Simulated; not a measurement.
The coordinates of a crystal:

```
CELL_PARAMETERS angstrom
6.88523 0.00000 0.00000
0.00000 9.47078 0.00000
-0.95639 0.00000 5.45252
ATOMIC_POSITIONS crystal
Y 0.00000 0.69125 0.50000
Y 0.00000 0.30875 0.50000
Hf 0.24326 0.50000 0.10048
Hf 0.75674 0.50000 0.89952
O 0.26812 0.67265 0.29946
O 0.26812 0.32735 0.29946
O 0.05870 0.50000 0.77103
O 0.50000 0.50000 0.00000
O 0.94130 0.50000 0.22897
O 0.73188 0.67265 0.70054
O 0.73188 0.32735 0.70054
Y 0.50000 0.19125 0.50000
Y 0.50000 0.80875 0.50000
Hf 0.74326 0.00000 0.10048
Hf 0.25674 0.00000 0.89952
O 0.76812 0.17265 0.29946
O 0.76812 0.82735 0.29946
O 0.55870 0.00000 0.77103
O 0.00000 0.00000 0.00000
O 0.44130 0.00000 0.22897
O 0.23188 0.17265 0.70054
O 0.23188 0.82735 0.70054
```

### Before looking at a picture, describe the arrangement of atoms.

Formula: Y2Hf2O7. The atoms follow space group C2/m (No. 12); the Bravais lattice is base-centred monoclinic. One cell contains 4 Y, 4 Hf, 14 O, 22 atoms in all. Y bonds to six O at 2.20 to 2.34 Å. Hf bonds to five O in a distorted trigonal bipyramidal arrangement at 1.94 to 2.31 Å. O takes three kinds of site: 8j with two Y and one Hf (2.20 to 2.32 Å to Y, 1.96 Å to Hf); 4i with two Y and two Hf in a distorted tetrahedral arrangement (2.34 Å to Y, 2.03 to 2.31 Å to Hf); 2a with two Hf in a linear arrangement at 1.94 Å. Not all metal-metal contacts are counted. The bonds build a three-dimensional framework.

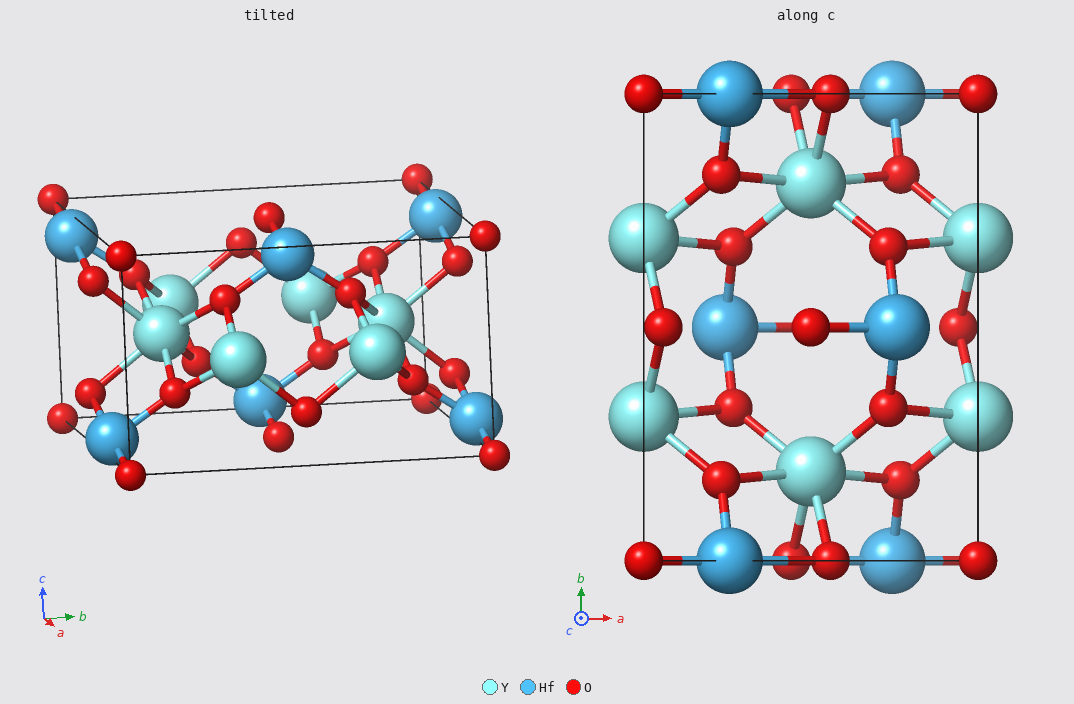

Structure drawing (ball-and-stick), viewed slightly off an axis and along the c axis. Thin lines show the conventional unit cell, with boundary atoms drawn in all their periodic places.

The cell started as a structure listed in the Materials Project. Earlier steps of the study, as a rule a relaxation of our own, may have changed the cell and positions, so they can lie some per cent off the listed ones. It was run through an electronic-structure code as a DFT input.

Time and hardware: the PBE0 single point behind this (11 atoms in its input) took 78 s (wall time) on one NVIDIA H100 GPU, with 2 threads of AMD EPYC 7R13 (Zen 3). The host was shared, so the time is rough. The program was a development build.
